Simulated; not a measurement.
## Single-point calculation, with input and output: Ti3O (part 2 of 2)

Continued. System: Ti3O (slab, 4 atoms in the cell). Method: DFT PBE, scalar-relativistic, plane waves, PAW, PAW set soft_1, spin-polarised; cutoff 420 eV, 10×10×1 k-mesh, Gaussian smearing of 0.1 eV, collinear spins. The structure derives from an entry of the Crystallography Open Database.

Geometry of the input (Å; fractional positions):
```
2.8192  0.0000  0.0000
-0.9397  2.6580  0.0000
0.0000  0.0000  21.3264
Ti 0.5000  0.5000  0.1876
Ti 0.0000  0.0000  0.2893
Ti 0.5000  0.5000  0.3904
O  0.5000  0.5000  0.4884
```

**Log, continued**
```
SCF iter   1: F=—  HF=-8065.057429 eV  |F-HF|=—  |Δ(HF+E_count)|=         —  Δρ=3.76e-2 (↑3.21e-2 ↓3.76e-2)  dr2=3.82e1  dr2_m=4.48e-1  M=1.033 μB ∫|m|=1.389 μB  β_m=0.62  ethr=3.10e-3  p=-0.000 e·Å  D=-1.26e-7 V/Å  ΔV_dip=0.00 eV  dr2_dipole=4.65e0  V_vac-E_F(+/−)=8.47/8.47 eV  ⟨swp⟩=7.9  Hψ=8197  notcnv=0
Mixer restart at iter 1: flushing history
efield: sawtooth ramp at fractional position 0.8180 (placed from the atoms, in the widest stretch of the axis that holds none; the zero of the levels goes with the place), width 0.0400; the density the first Hamiltonian is built on has a dipole p = -0.000 e·Å; the dipole correction subtracts the counter field D = -1.26e-7 V/Å, which shifts the + side's vacuum level by +0.00 eV against the − side's; the planar-averaged density in the ramp window peaks in size at 3.2e-7 e/Å³
preconditioner: auto → LDOS  [metal: Δε(μ)=0.004 eV  Ē_g=4.061 eV  σ=0.100 eV  W_gap=0.02  n_scr=14 (ndim 8)  ℏωp=12.1 eV  f_vac=0.536  D(μ)=5.58/eV (n_scr^D=36)]
spin=Collinear: LDOS preconditioning applied to the charge; magnetization (m = ρ↑ − ρ↓) channel mixes plain (no charge-response kernel on spin).
SCF iter   2: F=—  HF=-8063.124934 eV  |F-HF|=—  |Δ(HF+E_count)|=    1.93e0  Δρ=2.29e-2 (↑2.05e-2 ↓2.29e-2)  dr2=1.38e1  dr2_m=1.40e-1  M=0.910 μB ∫|m|=1.348 μB  β_m=0.49  ethr=3.10e-3  p=-0.120 e·Å  D=-1.36e-1 V/Å  ΔV_dip=2.90 eV  dr2_dipole=1.90e0  V_vac-E_F(+/−)=8.52/5.63 eV  ⟨swp⟩=3.0  Hψ=3127  notcnv=0  defer=50
density mixer auto → msr1: a metal under ldos (density of states about μ 2.85 of a free-electron gas's, 14 screened modes)
SCF iter   3: F=—  HF=-8063.107783 eV  |F-HF|=—  |Δ(HF+E_count)|=   1.72e-2  Δρ=1.24e-2 (↑1.23e-2 ↓1.24e-2)  dr2=1.63e1  dr2_m=9.09e-3  M=0.779 μB ∫|m|=1.349 μB  β_m=0.58  ethr=3.10e-3  p=-0.304 e·Å  D=-3.45e-1 V/Å  ΔV_dip=7.35 eV  dr2_dipole=6.32e0  V_vac-E_F(+/−)=9.03/1.68 eV  ⟨swp⟩=5.5  Hψ=4679  notcnv=0  defer=49
SCF iter   4: F=—  HF=-8062.681788 eV  |F-HF|=—  |Δ(HF+E_count)|=   4.26e-1  Δρ=8.27e-3 (↑8.27e-3 ↓8.11e-3)  dr2=5.72e0  dr2_m=3.13e-3  M=0.791 μB ∫|m|=1.398 μB  β_m=0.79  ethr=3.10e-3  p=-0.245 e·Å  D=-2.77e-1 V/Å  ΔV_dip=5.91 eV  dr2_dipole=2.25e0  V_vac-E_F(+/−)=9.13/3.21 eV  ⟨swp⟩=3.2  Hψ=2628  notcnv=0  defer=34
SCF iter   5: F=—  HF=-8062.577116 eV  |F-HF|=—  |Δ(HF+E_count)|=   1.05e-1  Δρ=4.06e-3 (↑4.06e-3 ↓3.17e-3)  dr2=1.38e0  dr2_m=2.63e-3  M=0.817 μB ∫|m|=1.506 μB  β_m=0.70  ethr=3.10e-3  p=-0.224 e·Å  D=-2.54e-1 V/Å  ΔV_dip=5.41 eV  dr2_dipole=6.06e-1  V_vac-E_F(+/−)=9.16/3.75 eV  ⟨swp⟩=2.2  Hψ=2156  notcnv=0  defer=34
SCF iter   6: F=—  HF=-8062.542645 eV  |F-HF|=—  |Δ(HF+E_count)|=   3.45e-2  Δρ=1.83e-3 (↑9.28e-4 ↓1.83e-3)  dr2=1.75e-2  dr2_m=1.42e-3  M=0.818 μB ∫|m|=1.583 μB  β_m=0.77  ethr=3.10e-3  p=-0.198 e·Å  D=-2.24e-1 V/Å  ΔV_dip=4.79 eV  dr2_dipole=5.24e-4  V_vac-E_F(+/−)=9.02/4.23 eV  ⟨swp⟩=2.0  Hψ=2174  notcnv=0  defer=36
SCF iter   7: F=—  HF=-8062.541486 eV  |F-HF|=—  |Δ(HF+E_count)|=   1.16e-3  Δρ=1.46e-3 (↑9.72e-4 ↓1.46e-3)  dr2=3.50e-2  dr2_m=1.51e-3  M=0.873 μB ∫|m|=1.682 μB  β_m=0.77  ethr=4.15e-5  p=-0.195 e·Å  D=-2.21e-1 V/Å  ΔV_dip=4.72 eV  dr2_dipole=9.78e-3  V_vac-E_F(+/−)=9.04/4.32 eV  ⟨swp⟩=2.7  Hψ=2563  notcnv=0  defer=41
SCF iter   8: F=—  HF=-8062.555392 eV  |F-HF|=—  |Δ(HF+E_count)|=         —  Δρ=3.68e-3 (↑3.40e-3 ↓3.68e-3)  dr2=8.73e-3  dr2_m=1.82e-2  M=1.173 μB ∫|m|=2.049 μB  β_m=0.77  ethr=4.15e-5  p=-0.191 e·Å  D=-2.17e-1 V/Å  ΔV_dip=4.62 eV  dr2_dipole=3.70e-3  V_vac-E_F(+/−)=8.94/4.32 eV  ⟨swp⟩=2.0  Hψ=2068  notcnv=0  defer=40
SCF iter   9: F=—  HF=-8062.571516 eV  |F-HF|=—  |Δ(HF+E_count)|=   1.61e-2  Δρ=3.73e-3 (↑3.34e-3 ↓3.73e-3)  dr2=1.12e-2  dr2_m=1.80e-2  M=1.416 μB ∫|m|=2.339 μB  β_m=0.21  ethr=2.08e-5  p=-0.192 e·Å  D=-2.18e-1 V/Å  ΔV_dip=4.64 eV  dr2_dipole=4.58e-3  V_vac-E_F(+/−)=8.93/4.28 eV  ⟨swp⟩=2.1  Hψ=2330  notcnv=0  defer=41
SCF iter  10: F=—  HF=-8062.579624 eV  |F-HF|=—  |Δ(HF+E_count)|=   8.11e-3  Δρ=3.05e-3 (↑2.73e-3 ↓3.05e-3)  dr2=6.29e-3  dr2_m=1.20e-2  M=1.547 μB ∫|m|=2.478 μB  β_m=0.69  ethr=2.08e-5  p=-0.194 e·Å  D=-2.20e-1 V/Å  ΔV_dip=4.69 eV  dr2_dipole=2.87e-3  V_vac-E_F(+/−)=8.92/4.24 eV  ⟨swp⟩=2.0  Hψ=2222  notcnv=0  defer=40
SCF iter  11: F=—  HF=-8062.588892 eV  |F-HF|=—  |Δ(HF+E_count)|=   9.27e-3  Δρ=5.70e-4 (↑4.23e-4 ↓5.70e-4)  dr2=2.15e-3  dr2_m=1.21e-4  M=1.819 μB ∫|m|=2.758 μB  β_m=0.75  ethr=1.50e-5  p=-0.204 e·Å  D=-2.31e-1 V/Å  ΔV_dip=4.92 eV  dr2_dipole=5.14e-4  V_vac-E_F(+/−)=8.98/4.06 eV  ⟨swp⟩=2.9  Hψ=3609  notcnv=0  defer=40
SCF iter  12: F=—  HF=-8062.589154 eV  |F-HF|=—  |Δ(HF+E_count)|=   2.62e-4  Δρ=2.78e-4 (↑2.78e-4 ↓2.37e-4)  dr2=7.21e-4  dr2_m=5.56e-5  M=1.843 μB ∫|m|=2.774 μB  β_m=0.73  ethr=5.12e-6  p=-0.203 e·Å  D=-2.30e-1 V/Å  ΔV_dip=4.91 eV  dr2_dipole=3.46e-4  V_vac-E_F(+/−)=8.98/4.07 eV  ⟨swp⟩=2.8  Hψ=2935  notcnv=0  defer=37
SCF iter  13: F=—  HF=-8062.589175 eV  |F-HF|=—  |Δ(HF+E_count)|=   2.08e-5  Δρ=2.18e-4 (↑2.04e-4 ↓2.18e-4)  dr2=3.30e-4  dr2_m=5.57e-5  M=1.840 μB ∫|m|=2.762 μB  β_m=0.81  ethr=1.72e-6  p=-0.203 e·Å  D=-2.30e-1 V/Å  ΔV_dip=4.90 eV  dr2_dipole=1.40e-4  V_vac-E_F(+/−)=8.97/4.08 eV  ⟨swp⟩=2.1  Hψ=2182  notcnv=0  defer=36
SCF iter  14: F=—  HF=-8062.589202 eV  |F-HF|=—  |Δ(HF+E_count)|=   2.67e-5  Δρ=1.97e-4 (↑1.35e-4 ↓1.97e-4)  dr2=2.37e-4  dr2_m=3.68e-5  M=1.869 μB ∫|m|=2.787 μB  β_m=0.90  ethr=7.85e-7  p=-0.203 e·Å  D=-2.30e-1 V/Å  ΔV_dip=4.90 eV  dr2_dipole=1.10e-4  V_vac-E_F(+/−)=8.97/4.07 eV  ⟨swp⟩=2.6  Hψ=2730  notcnv=0  defer=36
SCF iter  15: F=—  HF=-8062.589219 eV  |F-HF|=—  |Δ(HF+E_count)|=   1.70e-5  Δρ=1.78e-4 (↑1.78e-4 ↓1.68e-4)  dr2=1.93e-5  dr2_m=4.15e-5  M=1.855 μB ∫|m|=2.762 μB  β_m=0.95  ethr=5.64e-7  p=-0.202 e·Å  D=-2.29e-1 V/Å  ΔV_dip=4.87 eV  dr2_dipole=2.23e-6  V_vac-E_F(+/−)=8.97/4.09 eV  ⟨swp⟩=2.4  Hψ=2596  notcnv=0  defer=35
SCF iter  16: F=—  HF=-8062.589232 eV  |F-HF|=—  |Δ(HF+E_count)|=   1.29e-5  Δρ=5.63e-5 (↑4.30e-5 ↓5.63e-5)  dr2=5.79e-6  dr2_m=2.61e-6  M=1.866 μB ∫|m|=2.770 μB  β_m=0.87  ethr=4.59e-8  p=-0.202 e·Å  D=-2.29e-1 V/Å  ΔV_dip=4.88 eV  dr2_dipole=9.93e-9  V_vac-E_F(+/−)=8.97/4.09 eV  ⟨swp⟩=2.7  Hψ=3081  notcnv=0  defer=33
SCF iter  17: F=—  HF=-8063.226517 eV  |F-HF|=—  |Δ(HF+E_count)|=         —  Δρ=2.60e-2 (↑2.60e-2 ↓2.57e-2)  dr2=3.00e-2  dr2_m=9.77e-1  M=-0.168 μB ∫|m|=2.334 μB  β_m=1.00  ethr=1.38e-8  p=-0.202 e·Å  D=-2.29e-1 V/Å  ΔV_dip=4.88 eV  dr2_dipole=1.39e-2  V_vac-E_F(+/−)=9.03/4.15 eV  ⟨swp⟩=3.2  Hψ=3515  notcnv=0  defer=33
Mixer restart at iter 17: flushing history
SCF iter  18: F=—  HF=-8062.544708 eV  |F-HF|=—  |Δ(HF+E_count)|=   6.82e-1  Δρ=4.47e-3 (↑4.47e-3 ↓3.81e-3)  dr2=1.50e-2  dr2_m=2.45e-2  M=0.078 μB ∫|m|=2.057 μB  β_m=0.87  ethr=1.19e-4  p=-0.197 e·Å  D=-2.24e-1 V/Å  ΔV_dip=4.77 eV  dr2_dipole=4.71e-3  V_vac-E_F(+/−)=9.02/4.25 eV  ⟨swp⟩=3.4  Hψ=3767  notcnv=0  defer=41
SCF iter  19: F=—  HF=-8062.542033 eV  |F-HF|=—  |Δ(HF+E_count)|=   2.67e-3  Δρ=1.27e-3 (↑1.27e-3 ↓1.20e-3)  dr2=3.06e-3  dr2_m=2.04e-3  M=-0.037 μB ∫|m|=2.150 μB  β_m=0.85  ethr=3.57e-5  p=-0.196 e·Å  D=-2.22e-1 V/Å  ΔV_dip=4.74 eV  dr2_dipole=1.30e-3  V_vac-E_F(+/−)=9.00/4.26 eV  ⟨swp⟩=2.1  Hψ=2681  notcnv=0  defer=37
SCF iter  20: F=—  HF=-8062.554765 eV  |F-HF|=—  |Δ(HF+E_count)|=         —  Δρ=2.69e-3 (↑2.57e-3 ↓2.69e-3)  dr2=1.77e-3  dr2_m=1.00e-2  M=-0.248 μB ∫|m|=2.373 μB  ethr=7.30e-6  p=-0.195 e·Å  D=-2.21e-1 V/Å  ΔV_dip=4.70 eV  dr2_dipole=6.05e-4  V_vac-E_F(+/−)=8.98/4.27 eV  ⟨swp⟩=3.5  Hψ=3443  notcnv=0  defer=36
Mixer restart at iter 20: flushing history
SCF iter  21: F=—  HF=-8062.589233 eV  |F-HF|=—  |Δ(HF+E_count)|=         —  Δρ=3.16e-5 (↑3.16e-5 ↓2.87e-5)  dr2=8.47e-7  dr2_m=1.25e-6  M=1.872 μB ∫|m|=2.774 μB  β_m=0.85  ethr=1.38e-8  p=-0.202 e·Å  D=-2.29e-1 V/Å  ΔV_dip=4.88 eV  dr2_dipole=1.91e-7  V_vac-E_F(+/−)=8.97/4.09 eV  ⟨swp⟩=10.8  Hψ=7685  notcnv=0  defer=22
SCF iter  22: F=—  HF=-8062.589233 eV  |F-HF|=—  |Δ(HF+E_count)|=   4.22e-7  Δρ=2.02e-5 (↑1.42e-5 ↓2.02e-5)  dr2=9.45e-7  dr2_m=3.65e-7  M=1.872 μB ∫|m|=2.773 μB  β_m=0.92  ethr=2.02e-9  p=-0.202 e·Å  D=-2.29e-1 V/Å  ΔV_dip=4.88 eV  dr2_dipole=2.46e-7  V_vac-E_F(+/−)=8.97/4.09 eV  ⟨swp⟩=2.5  Hψ=3018  notcnv=0  defer=22
SCF iter  23: F=—  HF=-8062.589233 eV  |F-HF|=—  |Δ(HF+E_count)|=   3.44e-7  Δρ=1.35e-5 (↑1.35e-5 ↓1.09e-5)  dr2=2.05e-7  dr2_m=1.80e-7  M=1.872 μB ∫|m|=2.773 μB  β_m=0.96  ethr=2.02e-9  p=-0.202 e·Å  D=-2.29e-1 V/Å  ΔV_dip=4.88 eV  dr2_dipole=1.76e-9  V_vac-E_F(+/−)=8.97/4.09 eV  ⟨swp⟩=2.4  Hψ=2594  notcnv=0  defer=22
SCF iter  24: F=—  HF=-8062.589233 eV  |F-HF|=—  |Δ(HF+E_count)|=   1.33e-7  Δρ=4.80e-6 (↑4.80e-6 ↓4.14e-6)  dr2=1.46e-7  dr2_m=2.06e-8  M=1.872 μB ∫|m|=2.772 μB  β_m=0.89  ethr=4.87e-10  p=-0.202 e·Å  D=-2.29e-1 V/Å  ΔV_dip=4.88 eV  dr2_dipole=4.98e-8  V_vac-E_F(+/−)=8.97/4.09 eV  ⟨swp⟩=2.4  Hψ=2987  notcnv=0  defer=22
SCF iter  25: F=—  HF=-8062.589234 eV  |F-HF|=—  |Δ(HF+E_count)|=   5.75e-8  Δρ=2.53e-6 (↑2.44e-6 ↓2.53e-6)  dr2=4.37e-8  dr2_m=6.54e-9  M=1.872 μB ∫|m|=2.772 μB  β_m=0.95  ethr=3.48e-10  p=-0.202 e·Å  D=-2.29e-1 V/Å  ΔV_dip=4.88 eV  dr2_dipole=1.51e-8  V_vac-E_F(+/−)=8.97/4.09 eV  ⟨swp⟩=2.1  Hψ=2200  notcnv=0  defer=22
SCF iter  26: F=-8062.589234 eV  HF=-8062.589234 eV  |F-HF|=3.81e-9  |Δ(HF+E_count)|=   9.18e-9  Δρ=1.08e-6 (↑1.08e-6 ↓9.71e-7)  dr2=8.62e-9  dr2_m=5.84e-10  M=1.873 μB ∫|m|=2.772 μB  ethr=1.04e-10  p=-0.202 e·Å  D=-2.29e-1 V/Å  ΔV_dip=4.88 eV  dr2_dipole=3.07e-10  V_vac-E_F(+/−)=8.97/4.09 eV  ⟨swp⟩=7.1  Hψ=7920  notcnv=0
SCF 1 converged in 26 iterations: F = -8062.589234 eV  dr2 = 8.62e-9
  greatest PAW one-centre occupation: 0.999 electrons in one spin orbital (limit 2), on the Ti atom at site 0 (counted from 0), in its partial waves of l = 0
SCF converged after 26 iterations
Magnetization: 1.8726 μB (21.9363 up, 20.0637 down)
Absolute magnetization: 2.7745 μB (∫|ρ↑−ρ↓|, with the PAW one-centre terms)
Spin contamination: 0.3173 ħ² per cell (⟨S²⟩ above its minimum at these occupations)
Per-site moments (μB) at R_I (Å): [(0.7328998262682274, 1.118750704708781), (0.10931260061042426, 1.1146545597729245), (-0.242949669988557, 0.8621249999134384), (0.9269108563113506, 0.8621249999134384)]
Free energy (F): -8062.589234 eV
Harris-Foulkes:  -8062.589234 eV  (|F-HF|=3.81e-9)
Internal energy: -8062.562304 eV  (E = F + TS)
E sigma→0 (E₀):  -8062.575769 eV
Entropy (-TS):   -0.026930 eV (-6.732 meV/atom)
Fermi energy:    0.363746 eV
Dipole field:    D = -0.228707 V/Å  (p = -0.201982 e·Å, saw-weighted, corrected)
Work function:   Φ+ = 8.9680 eV   Φ− = 4.0904 eV
Levels:          The Fermi level and band energies are counted from a zero that moves with the ramp; work functions are not
--- Per-component energies (eV) ---
  E_band       = -968.703757
  E_kinetic    = 1004.631664
  E_local      = -33615.007834  (includes V_loc(G=0)·N_el)
  E_nonlocal   = 235.354937
  E_hartree    = 16248.640375
  E_xc         = -416.716347
  E_vxc        = -523.077383  (∫ρ·V_xc dr)
  E_paw        = -3288.017529  (= ΣΔE_a)
  E_vpaw       = -563.756095  (= ΣTr[D̂ρ^β])
  E_aug_tail   = 0.000464  (compensation charges beyond the density's cutoff)
  E_efield     = 0.023097  (sawtooth field / dipole correction)
  E_vefield    = -4.138302  (∫n·V_field dr)
  E_ewald      = 11768.528869
  E_smearing   = -0.026930  (= −TS)
  E_closure    = -0.000000  (closes the sum)
  Σ components = -8062.589234   (vs F -8062.589234, Δ=0.00e0)
--- Forces (eV/Å), atoms counted from 1 ---
  atom   1  Ti    -0.00000000     0.00000000    -0.00793476
  atom   2  Ti    -0.00000000     0.00000000    -0.36880689
  atom   3  Ti     0.00000000     0.00000000     4.39629880
  atom   4  O     -0.00000000    -0.00000000    -4.01959595
  max |Σ_I F_I| component: 3.88e-5 eV/Å
--- Band table (eV; the first three rows and the last of 62) ---
  k-point 0 ↑: bands = ["-56.5784", "-56.1217", "-55.9248", "-33.0090", "-32.6070", "-32.5082", "-32.4906", "-32.1877", "-32.0612", "-32.0350", "-31.9886", "-31.8186", "-16.8038", "-5.1139", "-3.6306", "-2.3134", "-1.9733", "-0.8259", "-0.5525", "-0.2728", "-0.1486", "0.4089", "1.2359", "1.2827", "1.2927", "1.7443", "2.5595"]
  k-point 1 ↑: bands = ["-56.5715", "-56.1139", "-55.9201", "-32.9993", "-32.6459", "-32.5137", "-32.4953", "-32.2251", "-32.0862", "-32.0241", "-32.0080", "-31.8433", "-16.7610", "-4.8656", "-3.4118", "-2.1320", "-1.9004", "-1.0007", "-0.6318", "-0.2564", "-0.1213", "0.4031", "1.0064", "1.2517", "1.2849", "1.6897", "2.4835"]
  k-point 2 ↑: bands = ["-56.5534", "-56.0933", "-55.9078", "-32.9758", "-32.7598", "-32.5485", "-32.4780", "-32.3297", "-32.1406", "-32.0582", "-32.0136", "-31.8855", "-16.6464", "-4.1768", "-2.8609", "-1.8831", "-1.7328", "-1.2883", "-0.6990", "-0.2875", "-0.1509", "0.3518", "0.5680", "1.0055", "1.4839", "1.7470", "2.4508"]
  k-point 30 ↓: bands = ["-56.2935", "-55.8038", "-55.7097", "-32.9530", "-32.7007", "-32.5959", "-32.4647", "-32.3050", "-32.2397", "-32.2263", "-32.0479", "-31.8836", "-14.3565", "-1.8121", "-1.8059", "-1.6655", "-1.1791", "-1.0937", "-0.5565", "-0.2069", "-0.1234", "0.6324", "2.0619", "2.2054", "2.8962", "3.3228", "3.5222"]
--- Löwdin populations: 4 sites ---
  site symbol       q [e]    m [muB]
     0     Ti     11.8777     1.0857
     1     Ti     11.8980     0.1459
     2     Ti     11.5349    -0.4481
     3      O      6.2947     1.0463
  spilling = 0.009399 (of n_electrons = 42.000000)
```

**File populations.tsv**
```
# site	symbol	l	j	q_up	q_dn
# orbitals = lowdin
# n_electrons = 42.000000
# spilling = 0.009399
0	Ti	0_3S	-	0.981987	0.981590
0	Ti	0_4S	-	0.510562	0.410678
0	Ti	1_3P	-	2.994284	2.991031
0	Ti	2_3D	-	1.994835	1.012684
1	Ti	0_3S	-	0.974612	0.974085
1	Ti	0_4S	-	0.449544	0.438547
1	Ti	1_3P	-	2.992986	2.992700
1	Ti	2_3D	-	1.604802	1.470707
2	Ti	0_3S	-	0.980125	0.979898
2	Ti	0_4S	-	0.360177	0.386866
2	Ti	1_3P	-	2.992714	2.992991
2	Ti	2_3D	-	1.210411	1.631764
3	O	0_2S	-	0.974142	0.971137
3	O	1_2P	-	2.696352	1.653041
```

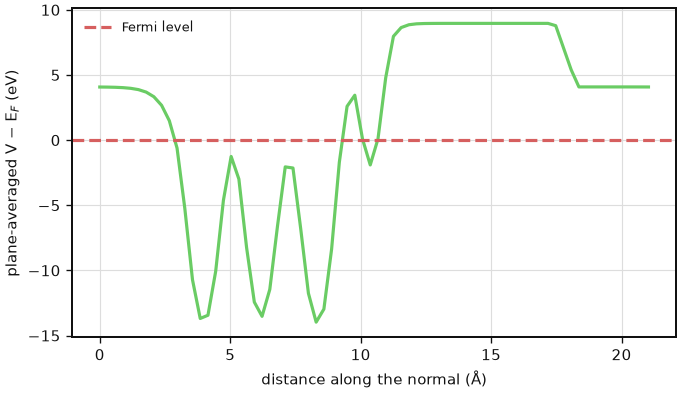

Fig. 1: Plane average of the electrostatic potential energy of an electron across the cell, from the Fermi level. The vacuum level lies 8.97 eV above the Fermi level on the upper side and 4.09 eV on the lower.

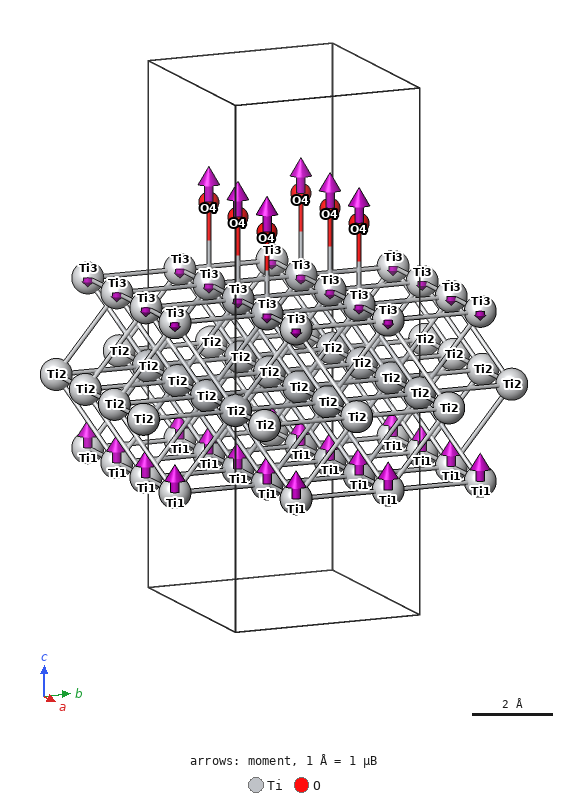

Fig. 2: Magnetic moments of the sites as pink arrows (ball-and-stick view of the 3 × 2 repeat of the cell, with the vacuum cut short, seen slightly off an axis; neighbours outside the cell are drawn fainter; atoms are numbered from 1 in the order of the input); small moments hardly show. The run is collinear, so the axis drawn is arbitrary. Site moments: O4 (0.93 μB); Ti1 (0.73 μB); Ti3 (−0.24 μB); Ti2 (0.11 μB). They are counted near the atoms and needn't add up to the moment of the cell.

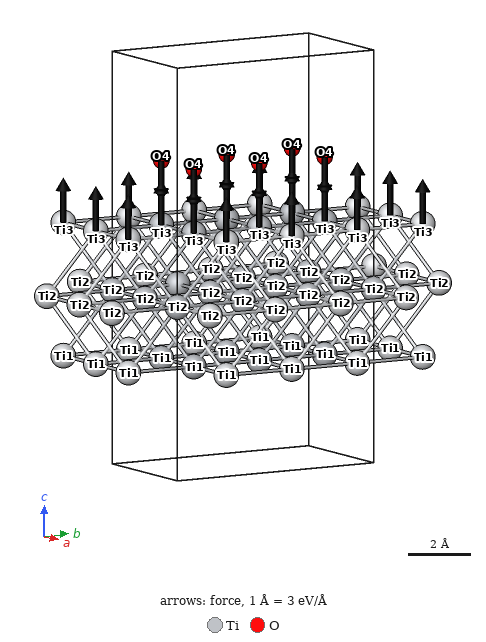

Fig. 3: Forces on the atoms as black arrows (ball-and-stick view of the 2 × 3 repeat of the cell, with the vacuum cut short, seen slightly off an axis; neighbours outside the cell are drawn fainter; atoms are numbered from 1 in the order of the input); the smallest are left out. The largest act on Ti3 (4.40 eV/Å); O4 (4.02 eV/Å). The geometry is not a stationary point of this energy.

Timing: the PBE single point behind this (4 atoms in its input) took 81 s of wall time on one thread of Arm Neoverse V1, with a peak memory of 0.53 GiB. Command: `dft run input.yaml --threads 1 --pin off --max-ram 3072MiB --backend cpu --events-out ev --progress --plain --runs-dir out`. The host was shared with other jobs. The program was a development build.
